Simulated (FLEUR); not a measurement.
**A series of single points on LuAs**

System: LuAs (Fm-3m, 2 atoms in the cell).
Method: Kohn-Sham DFT of a periodic cell, AM05, all-electron, no spin polarisation (FLEUR MaX-R8.1 (later development tree)).

The 5 runs differ only in the geometry, by an even scaling of the cell at fixed fractional positions. The structure derives from a Materials Project entry.

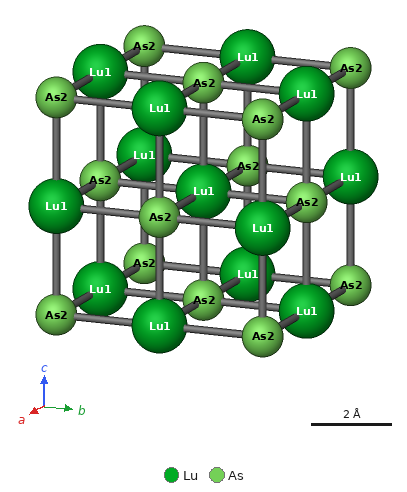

Figure 1. The structure of run 3 (ball-and-stick view of the cell 4 times as large as that of the calculation, set on its symmetry axes, seen slightly off an axis; atoms are numbered from 1 in the order of the input).

## Input of run 3
```
<?xml version="1.0" encoding="UTF-8" standalone="no"?>
<fleurInput fleurInputVersion="0.39">
   <comment>
      LuAs                                                                                                
   </comment>
   <calculationSetup>
      <cutoffs Kmax="4.54" Gmax="14.1" GmaxXC="14.1" numbands="0"/>
      <scfLoop itmax="60" minDistance="0.00001" maxIterBroyd="15" imix="Anderson" alpha="0.05" precondParam="0.0" spinf="2.0" sdNocoIR="T"/>
      <coreElectrons ctail="T" frcor="F" kcrel="0" coretail_lmax="0"/>
      <xcFunctional name="LibXC" relativisticCorrections="F">
         <LibXCName exchange="gga_x_am05" correlation="gga_c_am05"/>
      </xcFunctional>
      <magnetism jspins="1"/>
      <soc l_soc="F" theta="0.0" phi="0.0" spav="F"/>
      <expertModes spex="0" secvar="F"/>
      <geometryOptimization l_f="F" forcealpha="1.0" forcemix="BFGS" epsdisp="0.00001" epsforce="0.00001"/>
      <ldaU l_linMix="F" mixParam="0.05" spinf="1.0"/>
   </calculationSetup>
   <cell>
      <bzIntegration valenceElectrons="46.0" mode="hist" fermiSmearingEnergy="0.00183747">
         <kPointListSelection listName="default-1"/>
         <!-- k-points included here -->
         <xi:include xmlns:xi="http://www.w3.org/2001/XInclude" href="kpts.xml"> </xi:include>
      </bzIntegration>
      <!-- symmetry operations included here -->
      <xi:include xmlns:xi="http://www.w3.org/2001/XInclude" href="sym.xml"> </xi:include>
      <bulkLattice scale="1.0000000000">
         <bravaisMatrix>
            <row-1>    0.0000000000000000     5.3634032012038890     5.3634032012038890</row-1>
            <row-2>    5.3634032012038890     0.0000000000000000     5.3634032012038890</row-2>
            <row-3>    5.3634032012038890     5.3634032012038890     0.0000000000000000</row-3>
         </bravaisMatrix>
      </bulkLattice>
   </cell>
   <atomSpecies>
      <species name="Lutetium (Lu)" element="Lu" atomicNumber="71">
         <mtSphere radius="2.66" gridPoints="879" logIncrement="0.015"/>
         <atomicCutoffs lmax="11" lnonsphr="8"/>
         <electronConfig flipSpins="F">
            <coreConfig>(1s1/2) (2s1/2) (2p1/2) (2p3/2) (3s1/2) (3p1/2) (3p3/2) (4s1/2) (3d3/2) (3d5/2) (4p1/2) (4p3/2) (4d3/2) (4d5/2)</coreConfig>
            <valenceConfig>(5s1/2) (5p1/2) (5p3/2) (6s1/2) (4f5/2) (4f7/2) (5d3/2) (5d5/2)</valenceConfig>
            <stateOccupation state="(5d3/2)" spinUp="0.200000" spinDown="0.200000"/>
            <stateOccupation state="(5d5/2)" spinUp="0.300000" spinDown="0.300000"/>
         </electronConfig>
         <energyParameters s="6" p="6" d="5" f="4"/>
         <lo type="SCLO" l="0" n="5" eDeriv="0"/>
         <lo type="SCLO" l="1" n="5" eDeriv="0"/>
         <lo type="SCLO" l="2" n="5" eDeriv="2"/>
         <lo type="SCLO" l="3" n="4" eDeriv="2"/>
      </species>
      <species name="Arsenic (As)" element="As" atomicNumber="33">
         <mtSphere radius="2.16" gridPoints="735" logIncrement="0.017"/>
         <atomicCutoffs lmax="9" lnonsphr="7"/>
         <electronConfig flipSpins="F">
            <coreConfig>(1s1/2) (2s1/2) (2p1/2) (2p3/2) (3s1/2)</coreConfig>
            <valenceConfig>(3p1/2) (3p3/2) (4s1/2) (3d3/2) (3d5/2) (4p1/2) (4p3/2)</valenceConfig>
            <stateOccupation state="(4p1/2)" spinUp="0.500000" spinDown="0.500000"/>
            <stateOccupation state="(4p3/2)" spinUp="1.000000" spinDown="1.000000"/>
         </electronConfig>
         <energyParameters s="4" p="4" d="3" f="4"/>
         <lo type="SCLO" l="1" n="3" eDeriv="0"/>
         <lo type="SCLO" l="1" n="3" eDeriv="1"/>
         <lo type="HELO" l="2" n="4" eDeriv="0"/>
         <lo type="HELO" l="2" n="4" eDeriv="1"/>
         <lo type="SCLO" l="0" n="4" eDeriv="2"/>
         <lo type="SCLO" l="3" n="4" eDeriv="2"/>
      </species>
   </atomSpecies>
   <atomGroups>
      <atomGroup species="Lutetium (Lu)">
         <relPos label="                   1">1.000/2.000 1.000/2.000 1.000/2.000</relPos>
         <force calculate="T" relaxXYZ="TTT"/>
      </atomGroup>
      <atomGroup species="Arsenic (As)">
         <relPos label="                   2">.0000000000 .0000000000 .0000000000</relPos>
         <force calculate="T" relaxXYZ="TTT"/>
      </atomGroup>
   </atomGroups>
   <output dos="F" band="F" slice="F">
      <checks vchk="F" cdinf="F"/>
      <bandDOS minEnergy="-.5*Htr" maxEnergy="0.5*Htr" sigma="0.015" storeEVData="T"/>
      <vacuumDOS vacdos="F" integ="F" star="F" nstars="0" locx1="0.0" locy1="0.0" locx2="0.0" locy2="0.0" nstm="0" tworkf="0.0"/>
      <unfoldingBand unfoldBand="F" supercellX="1" supercellY="1" supercellZ="1"/>
      <plotting iplot="0" polar="F">
         <plot TwoD="T" vec1="  1.0  0.0  0.0" vec2="  0.0  1.0  0.0" vec3="  0.0  0.0  1.0" zero="  0.0  0.0  0.0" file="plot"/>
      </plotting>
      <chargeDensitySlicing numkpt="0" minEigenval="0.0" maxEigenval="0.0" nnne="0" pallst="F"/>
      <specialOutput eonly="F"/>
      <moessbauerParams electricFieldGradient="T" isomerShift="T" coreHyperfine="T" valenceHyperfine="T"/>
      <magneticCircularDichroism mcd="F" energyLo="-10.0" energyUp="0.0"/>
   </output>
  <!-- We include the file relax.xml here to enable relaxations (see documentation) -->
  <xi:include xmlns:xi="http://www.w3.org/2001/XInclude" href="relax.xml"> <xi:fallback/> </xi:include>
</fleurInput>
```

Command:
```bash
inpgen -f crystal.txt -profile fastHighL; fleur_MPI
```

Run 2 has the same physical settings and fractional positions; its lattice vectors (Å) are:
```
   0.000000    2.799832    2.799832
   2.799832    0.000000    2.799832
   2.799832    2.799832    0.000000
```

## Results, with one run withheld

| run | volume per atom (Å³) | free energy per atom, from the lowest run given (meV) |
| --- | --- | --- |
| 1 | 21.491 | 0.00 |
| 2 | 21.948 | ? |
| 3 | 22.863 | 2.20 |
| 4 | 23.777 | 25.75 |
| 5 | 24.234 | 42.87 |

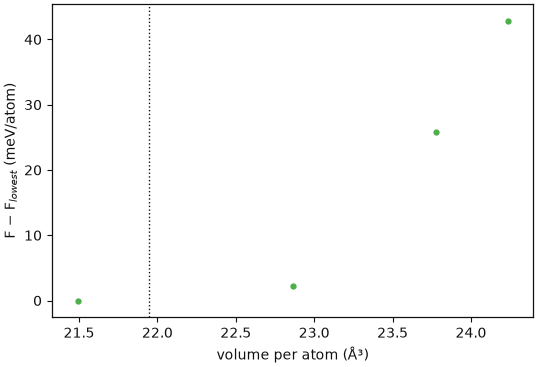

Figure 2. Free energy per atom of the runs given; the dotted line marks run 2.

What should run 2 give?

A quadratic polynomial in V^(−2/3) (the Birch–Murnaghan form), fitted to the 4 runs given, misses them by at most 0.01 meV per atom. With x = V^(−2/3) − 0.12346 Å⁻², it reads F = 5.7928 − 5836 x + 8.2175e+05 x² (meV per atom). At run 2 it gives −4.32 meV per atom, and the run itself gives −4.44. The fit has its minimum at 22.092 Å³ per atom, where V d²F/dV² gives 85.5 GPa: the bulk modulus at this level, since symmetry fixes the shape and the positions.

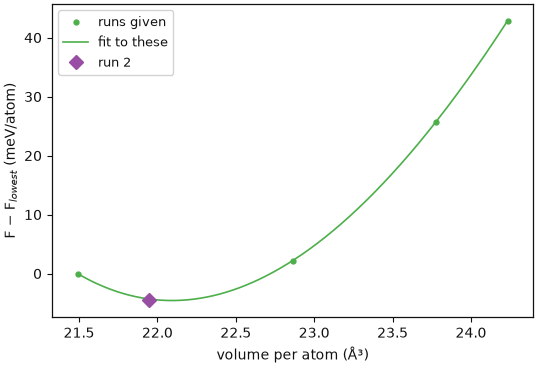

Figure 3. The fit and the withheld run.

## Output (run 2)
```
Welcome to FLEUR        (www.flapw.de)
      MaX-Release 8.1          (www.max-centre.eu)
 func_ids         135         120         135         120
The functional 'Armiento & Mattsson 05' is an exchange functional, it belongs to the 'GGA' family and is defined in the reference(s):
[1] R. Armiento and A. E. Mattsson.,  Phys. Rev. B 72, 085108 (2005)
[2] A. E. Mattsson, R. Armiento, J. Paier, G. Kresse, J. M. Wills, and T. R. Mattsson.,  J. Chem. Phys. 128, 084714 (2008)
The functional 'Armiento & Mattsson 05' is a correlation functional, it belongs to the 'GGA' family and is defined in the reference(s):
[1] R. Armiento and A. E. Mattsson.,  Phys. Rev. B 72, 085108 (2005)
[2] A. E. Mattsson, R. Armiento, J. Paier, G. Kresse, J. M. Wills, and T. R. Mattsson.,  J. Chem. Phys. 128, 084714 (2008)
 Using same functional for VXC and EXC

 ========== k-point set info ==========
 Selected k-point list: default-1
 k-point list type: mesh
 8 x 8 x 8
 Number of k points: 29

 ------------Calculation Setup---------------------------
 Number of MPI-tasks      :            1
 Number of PE/node        :            1
 Number of OMP-threads    :            1
 Most efficient MPI parallelization for:
           1          29
 Additional eigenvalue parallelization possible
 Number of basis functions:          573
 Approximate size of matrices (H+S) per k-point:         0.005 GB
 --------------------------------------------------------

 Iteration:     1   Distance:       8.96617515 me/bohr^3

 Iteration:     2   Distance:       7.93330661 me/bohr^3

 Iteration:     3   Distance:       5.04619795 me/bohr^3

 Iteration:     4   Distance:       2.31464401 me/bohr^3

 Iteration:     5   Distance:       1.84353182 me/bohr^3

 Iteration:     6   Distance:       0.67220141 me/bohr^3

 Iteration:     7   Distance:       0.55305234 me/bohr^3

 Iteration:     8   Distance:       0.17295367 me/bohr^3

 Iteration:     9   Distance:       0.13175833 me/bohr^3

 Iteration:    10   Distance:       0.02266490 me/bohr^3

 Iteration:    11   Distance:       0.00698552 me/bohr^3

 Iteration:    12   Distance:       0.00236918 me/bohr^3

 Iteration:    13   Distance:       0.00054555 me/bohr^3

 Iteration:    14   Distance:       0.00047313 me/bohr^3

 Iteration:    15   Distance:       0.00005105 me/bohr^3

 Iteration:    16   Distance:       0.00004232 me/bohr^3

 Iteration:    17   Distance:       0.00001977 me/bohr^3

 Iteration:    18   Distance:       0.00000395 me/bohr^3

 ********************************************************************
 Run finished successfully
 Stop message:
   all done
 ********************************************************************
```

Cost: 5 timed runs behind this (AM05 equation of state; inputs of 2 atoms) needed 61 to 68 s of wall time each (median 63 s), on one thread of Arm Neoverse V1. The hosts were shared with other jobs.
